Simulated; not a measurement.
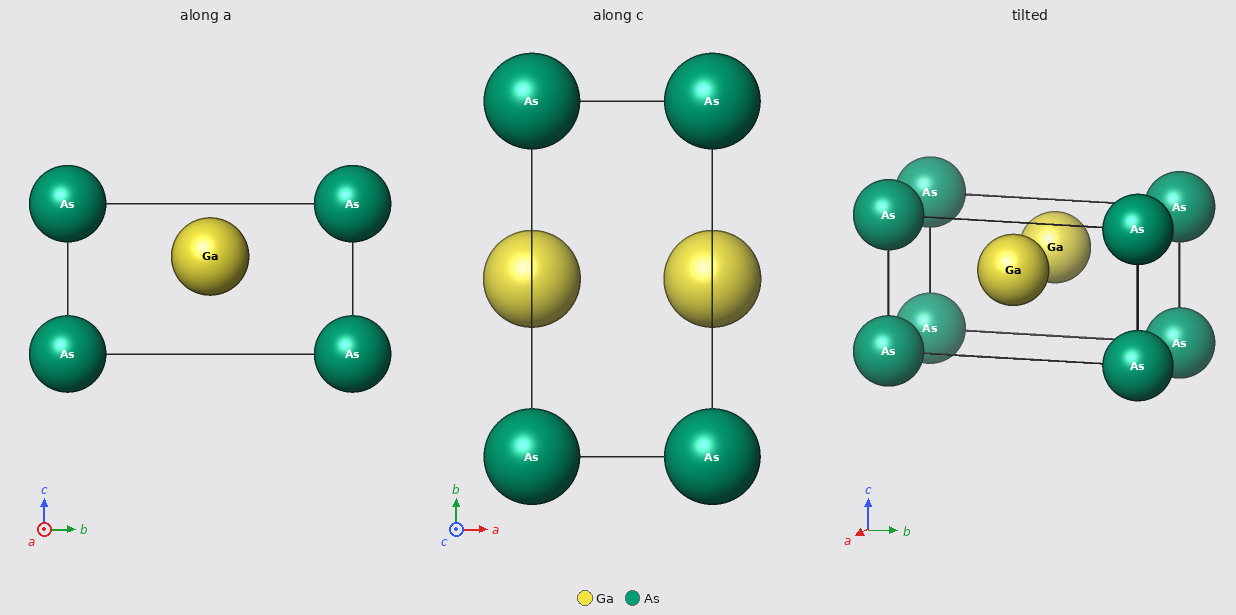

The crystal in a spheres-only representation, seen along the a axis, along the c axis and slightly off an axis. Atoms at the boundary of the conventional unit cell (the box) are drawn once for each face, edge or corner they touch.

The cell is given by a = 2.63 Å, b = 5.19 Å, c = 2.74 Å, α = 90.00°, β = 90.00°, γ = 90.00°.

Formula?

Answer. GaAs. The cell holds 1 Ga, 1 As, counting shared atoms by their share.

What is the Hermann-Mauguin symbol of the space group?

Answer. Pmm2 (No. 25), with Ga on 1b and As on 1a.

The structure comes from a structure listed in the Materials Project. The cell was then strained or its atoms displaced on purpose. The program was used for an electronic-structure calculation on it.

At this level of theory the cell isn't at rest (compressed, at 4 GPa), so its distances can differ from those at equilibrium, the more so the softer the solid.

The PBE single point behind this (2 atoms in its input) took 65 s (wall time) on one thread of AMD EPYC (Zen 3), with a peak memory of 0.65 GiB. The host was shared with other jobs. The program was a development build.
